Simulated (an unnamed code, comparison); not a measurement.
System: B (orthorhombic gamma-B28), space group Pnnm (No. 58).

Method: density functional and related methods for the ideal system with static nuclei, beside a published experiment (unnamed code).

- method: LDA
- wave cutoff: 420 eV
- k mesh: 6x6x4

The measurement: X-ray diffraction; powder.

What does the calculation give for the comparison of calculated and measured values of the lattice constant? The cases: a; b; c.

The mean deviation, computed less measured, is −0.103 Å and the mean absolute deviation 0.103 Å; every computed value is too low. The largest miss is that of c: 6.822 computed against 6.987 Å measured. The values, computed (measured): a 4.983 (5.054); b 5.547 (5.620); c 6.822 (6.987).

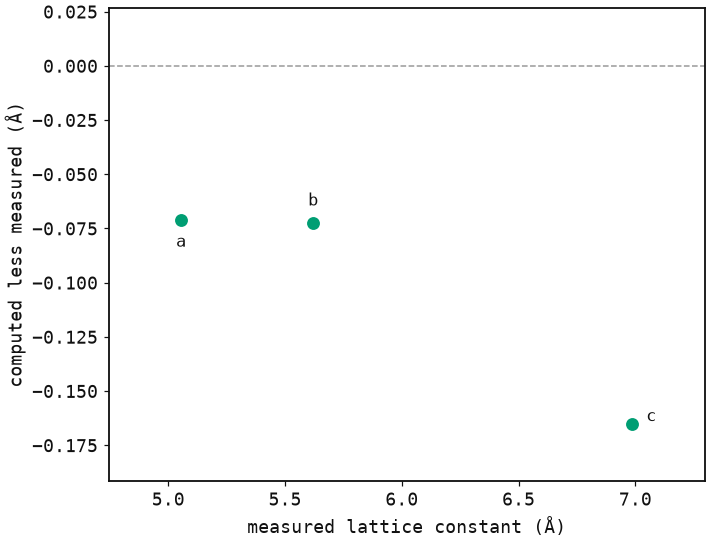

The deviations are plotted against the measured values.

Notes kept with the whole set of runs made for this paper; some concern runs or levels that aren't shown here:
- Plain PBE (with or without D3, U or spin-orbit coupling) is not among the levels shown.
- r2SCAN is not among the levels shown.

Run times: 4 of the runs behind this (unnamed code; inputs of 28 atoms) needed 4.4 s to 1.9 min of wall time each, on 8 threads of Arm Neoverse V1 or Intel Xeon at 2.5 GHz (Skylake/Cascade Lake). The hosts were shared, so the times are rough. The unnamed code was a development build.
